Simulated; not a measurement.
The input:

```yaml
crystal:
  lattice:
    - [2.7058, 0.0, 0.0]
    - [-1.3529, 2.3432915376, 0.0]
    - [0.0, 0.0, 4.324719]
  atoms:
    - { symbol: Ru, position: [0.6666666667, 0.3333333333, 0.75] }
    - { symbol: Ru, position: [0.3333333333, 0.6666666667, 0.25] }
hamiltonian:
  xc: pbe
  pseudopotentials: { kind: paw }
kpoints:
  mp_grid: { grid: [9, 9, 5] }
  band_path:
    path:
      - [[0.0, 0.0, 0.0], [0.5, 0.0, 0.0], [0.3333333333, 0.3333333333, 0.0], [0.0, 0.0, 0.0], [0.0, 0.0, 0.5], [0.5, 0.0, 0.5], [0.3333333333, 0.3333333333, 0.5], [0.0, 0.0, 0.5]]
      - [[0.5, 0.0, 0.5], [0.5, 0.0, 0.0]]
      - [[0.3333333333, 0.3333333333, 0.0], [0.3333333333, 0.3333333333, 0.5]]
    npoints: 14
scf:
  occupations: { method: fermi_dirac, width: 0.05 }
  n_extra_bands: 6
output:
  forces: true
  stress: true
  eigenvalues: true
  fatbands: true
```

System: hcp Ru, space group P6_3/mmc (No. 194), 2 atoms in the cell.

Computed with an electronic-structure code: PBE, built-in PAW, no spin polarisation, no spin-orbit coupling, 9×9×5 k mesh, 420 eV cutoff, Fermi-Dirac smearing of 0.05 eV.

What will the band structure look like? The path is Γ–M–K–Γ–A–L–H–A|L–M|K–H.

A metal: 4 bands cross the Fermi level along this path. Bands cross the Fermi level on Γ–M, K–Γ, Γ–A, A–L, L–H, L–M and K–H, and not on M–K and H–A. At Γ the nearest levels lie 1.40 eV below and 1.07 eV above the Fermi level.

The k mesh is thin for a metal, so its Fermi level is uncertain. The cell is under a strain of +1 % (uniaxial).

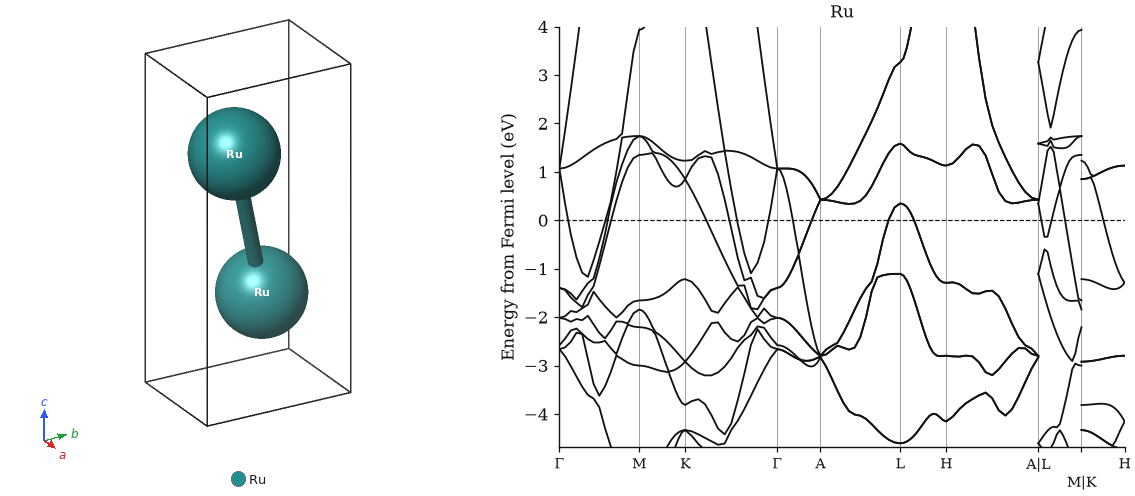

Band structure, beside the structure. Energies are counted from the Fermi level.

The PBE band structure behind this (2 atoms in its input) took 3.9 s of wall time on 2 threads of AMD EPYC 7571, with a peak memory of 0.33 GiB. Launch command: `dft run input.yaml --threads 2 --pin off --max-ram 5632MiB --backend cpu --events-out ev --progress --plain --runs-dir out`. The host was shared, and the program was a development build.
